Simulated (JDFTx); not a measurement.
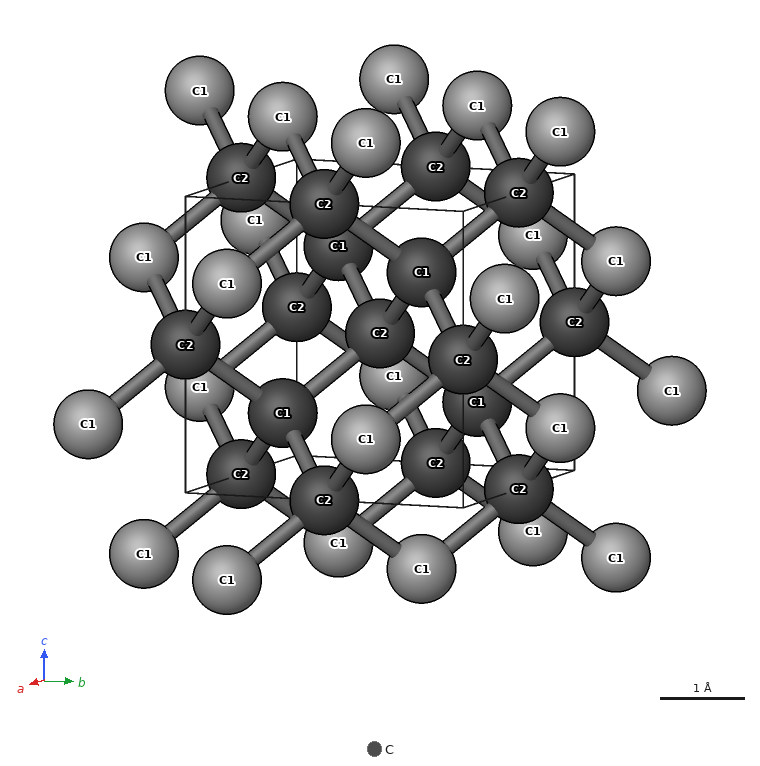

*The input geometry (ball-and-stick view of the cell 4 times as large as that of the calculation, set on its symmetry axes, seen slightly off an axis; neighbours outside the cell are drawn fainter; atoms are numbered from 1 in the order of the input). An atom can appear more than once, as a periodic image.*

Near neighbours in the periodic cell (some may lie outside the picture): C has 4 C at 1.54 Å.

# Run report: C, single-point calculation

C (Fd-3m, 2 atoms in the cell), computed with Kohn-Sham DFT of a periodic cell, LDA, PseudoDojo-SR-LDA-0.4.1-standard, no spin polarisation (JDFTx 1.7.0 (patched build)).

The structure derives from an entry of the Crystallography Open Database.

## Log
```
*************** JDFTx 1.7.0 (patched build) ***************

Input parsed successfully to the following command list (including defaults):
[... the input with its defaults ...]

---------- Setting up symmetries ----------

Found 48 point-group symmetries of the bravais lattice
Found 48 space-group symmetries with basis
Applied RMS atom displacement 0 bohrs to make symmetries exact.

---------- Initializing the Grid ----------
R =
[            0      3.37008      3.37008  ]
[      3.37008            0      3.37008  ]
[      3.37008      3.37008            0  ]
unit cell volume = 76.551
G =
[  -0.932201   0.932201   0.932201  ]
[   0.932201  -0.932201   0.932201  ]
[   0.932201   0.932201  -0.932201  ]
Minimum fftbox size, Smin = [  40  40  40  ]
Chosen fftbox size, S = [  40  40  40  ]

---------- Initializing tighter grid for wavefunction operations ----------
R =
[            0      3.37008      3.37008  ]
[      3.37008            0      3.37008  ]
[      3.37008      3.37008            0  ]
unit cell volume = 76.551
G =
[  -0.932201   0.932201   0.932201  ]
[   0.932201  -0.932201   0.932201  ]
[   0.932201   0.932201  -0.932201  ]
Minimum fftbox size, Smin = [  28  28  28  ]
Chosen fftbox size, S = [  28  28  28  ]

---------- Exchange Correlation functional ----------
Initalized Slater LDA exchange.
Initalized Perdew-Wang LDA correlation.

---------- Setting up pseudopotentials ----------
Width of ionic core gaussian charges (only for fluid interactions / plotting) set to 0

Reading pseudopotential file 'pseudo/C.upf':
  'C' pseudopotential, 'SLA  PW   NOGX NOGC' functional
  Generated using ONCVPSP code by D. R. Hamann
  4 valence electrons, 2 orbitals, 4 projectors, 1001 radial grid points, with lMax = 1
    2S    l: 0   occupation:  2.0   eigenvalue: -0.501235
    2P    l: 1   occupation:  2.0   eigenvalue: -0.199029
  Core radius for overlap checks: 1.21 bohrs.

Initialized 1 species with 2 total atoms.

Folded 1 k-points by 13x13x13 to 2197 k-points.

---------- Setting up k-points, bands, fillings ----------
Reduced to 84 k-points under symmetry.
Computing the number of bands and number of electrons
Calculating initial fillings.
nElectrons:   8.000000   nBands: 9   nStates: 84

----- Setting up reduced wavefunction bases (one per k-point) -----
average nbasis = 960.118 , ideal nbasis = 959.888

---------- Setting up ewald sum ----------
Optimum gaussian width for ewald sums = 1.530632 bohr.
Real space sum over 1331 unit cells with max indices [  5  5  5  ]
Reciprocal space sum over 2197 terms with max indices [  6  6  6  ]

---------- Allocating electronic variables ----------
Initializing wave functions:  linear combination of atomic orbitals
Note: number of bands (9) exceeds available atomic orbitals (8)
C pseudo-atom occupations:   s ( 2 )  p ( 2 )
	FillingsUpdate:  mu: +0.662313259  nElectrons: 8.000000
LCAOMinimize: Iter:   0  F: -11.4613476651333990  |grad|_K:  5.580e-04  alpha:  1.000e+00
	FillingsUpdate:  mu: +0.660632291  nElectrons: 8.000000
LCAOMinimize: Iter:   1  F: -11.4623348202998230  |grad|_K:  5.855e-06  alpha:  9.301e-01  linmin:  4.352e-01  cgtest: -9.616e-01
	FillingsUpdate:  mu: +0.660632110  nElectrons: 8.000000
LCAOMinimize: Iter:   2  F: -11.4623348235823315  |grad|_K:  5.776e-06  alpha:  6.861e-01  linmin:  9.373e-07  cgtest:  9.858e-01
	FillingsUpdate:  mu: +0.660649251  nElectrons: 8.000000
LCAOMinimize: Iter:   3  F: -11.4623349279603666  |grad|_K:  2.049e-08  alpha:  9.195e-01  linmin: -1.534e-02  cgtest:  3.719e-02
LCAOMinimize: Encountered beta<0, resetting CG.
LCAOMinimize: Converged (|Delta F|<1.000000e-06 for 2 iters).

-------- Electronic minimization -----------
Will mix electronic density at each iteration.
	FillingsUpdate:  mu: +0.660649251  nElectrons: 8.000000
	FillingsUpdate:  mu: +0.611323139  nElectrons: 8.000000
SCF: Cycle:  0   F: -11.511491404619065   dF: -4.916e-02   |Residual|: 5.931e-02   |deigs|: 1.632e-01
	FillingsUpdate:  mu: +0.614311141  nElectrons: 8.000000
SCF: Cycle:  1   F: -11.512047731519251   dF: -5.563e-04   |Residual|: 2.905e-02   |deigs|: 6.300e-03
	FillingsUpdate:  mu: +0.617389423  nElectrons: 8.000000
SCF: Cycle:  2   F: -11.512212057151059   dF: -1.643e-04   |Residual|: 2.841e-03   |deigs|: 5.341e-03
	FillingsUpdate:  mu: +0.617232953  nElectrons: 8.000000
SCF: Cycle:  3   F: -11.512212557232134   dF: -5.001e-07   |Residual|: 8.975e-04   |deigs|: 4.081e-04
	FillingsUpdate:  mu: +0.617324918  nElectrons: 8.000000
SCF: Cycle:  4   F: -11.512212717012270   dF: -1.598e-07   |Residual|: 8.331e-05   |deigs|: 1.469e-04
	FillingsUpdate:  mu: +0.617334577  nElectrons: 8.000000
SCF: Cycle:  5   F: -11.512212723594466   dF: -6.582e-09   |Residual|: 5.244e-05   |deigs|: 3.884e-05
	FillingsUpdate:  mu: +0.617334175  nElectrons: 8.000000
SCF: Cycle:  6   F: -11.512212725872912   dF: -2.278e-09   |Residual|: 5.287e-06   |deigs|: 4.415e-04
	FillingsUpdate:  mu: +0.617333429  nElectrons: 8.000000
SCF: Cycle:  7   F: -11.512212726010683   dF: -1.378e-10   |Residual|: 3.301e-06   |deigs|: 4.438e-04
	FillingsUpdate:  mu: +0.617333694  nElectrons: 8.000000
SCF: Cycle:  8   F: -11.512212726051072   dF: -4.039e-11   |Residual|: 9.475e-07   |deigs|: 1.688e-04
SCF: Converged (|Delta E|<1.000000e-09 for 2 iters).

Setting wave functions to eigenvectors of Hamiltonian
Converging empty states (this may take a while): |deigs|: 8.018e-04

# Stress tensor in Cartesian coordinates [Eh/a0^3]:
[  0.000378225            0            0  ]
[            0  0.000378225            0  ]
[            0            0  0.000378225  ]

# Ionic positions in lattice coordinates:
ion C   0.750000000000000   0.750000000000000   0.750000000000000 1
ion C   0.500000000000000   0.500000000000000   0.500000000000000 1

# Forces in Cartesian coordinates:
force C  -0.000000000000000   0.000000000000000   0.000000000000000 1
force C   0.000000000000000   0.000000000000000  -0.000000000000000 1

# Energy components:
   Eewald =      -12.7873442513729465
       EH =        0.9568766203925005
     Eloc =       -3.7718479339874209
      Enl =       -0.6538521821069441
      Exc =       -4.3323201119727210
 Exc_core =        0.5518501052135268
       KE =        8.5244250277829323
-------------------------------------
     Etot =      -11.5122127260510716
       TS =        0.0000000000000005
-------------------------------------
        F =      -11.5122127260510716

IonicMinimize: Iter:   0  F: -11.512212726051072  |grad|_K:       -nan
IonicMinimize: None of the convergence criteria satisfied after 0 iterations.

#--- Lowdin population analysis ---
# oxidation-state C +0.014 +0.014

Dumping 'run.eigStats' ...
	eMin: -0.302052 at state 0 ( [ +0.000000 +0.000000 +0.000000 ] spin 0 )
	HOMO: +0.482476 at state 0 ( [ +0.000000 +0.000000 +0.000000 ] spin 0 )
	mu  : +0.617334
	LUMO: +0.635027 at state 43 ( [ +0.000000 +0.384615 +0.384615 ] spin 0 )
	eMax: +1.313976 at state 47 ( [ +0.000000 +0.461538 +0.461538 ] spin 0 )
	HOMO-LUMO gap: +0.152551
	Optical gap  : +0.204314 at state 0 ( [ +0.000000 +0.000000 +0.000000 ] spin 0 )
Done!
```

The run was set up as follows.

## Input
```
lattice \
    0.0000000000     1.7833700000     1.7833700000 \
    1.7833700000     0.0000000000     1.7833700000 \
    1.7833700000     1.7833700000     0.0000000000
latt-scale 1.889726124626 1.889726124626 1.889726124626
coords-type Lattice
ion C      0.7500000000     0.7500000000     0.7500000000 1
ion C      0.5000000000     0.5000000000     0.5000000000 1

ion-species pseudo/C.upf
elec-cutoff 41 328
elec-ex-corr lda-PW
kpoint-folding 13 13 13
elec-smearing Gauss 0.0018374661
elec-n-bands 9
electronic-SCF nIterations 100 energyDiffThreshold 1e-09
electronic-minimize nIterations 30 energyDiffThreshold 1e-7
converge-empty-states yes
forces-output-coords Cartesian

dump-name run.$VAR
dump End Ecomponents EigStats BandEigs Kpoints Forces Stress ElecDensity Dtot KEdensity
```

Launched with:
```bash
jdftx -c 1 -i C.in -o C.out
```

## Key numbers

```csv
quantity,value
outcome,converged
space group (tolerance 0.01 Å),Fd-3m (227)
electrons treated,8
free energy,−313.2633 eV
gap on the k-point mesh,4.15 eV
pressure,−11.13 GPa
largest force (length of the vector),under 0.001 eV/Å
hardware,"1 thread of Intel Xeon @ 2.50GHz (Skylake/Cascade Lake), 32 GiB of memory available, shared host"
wall time,29 s
peak memory,0.07 GiB
```

## Remarks

The cell is under a tension of 11.1 GPa at this level, so it is not at its equilibrium volume.
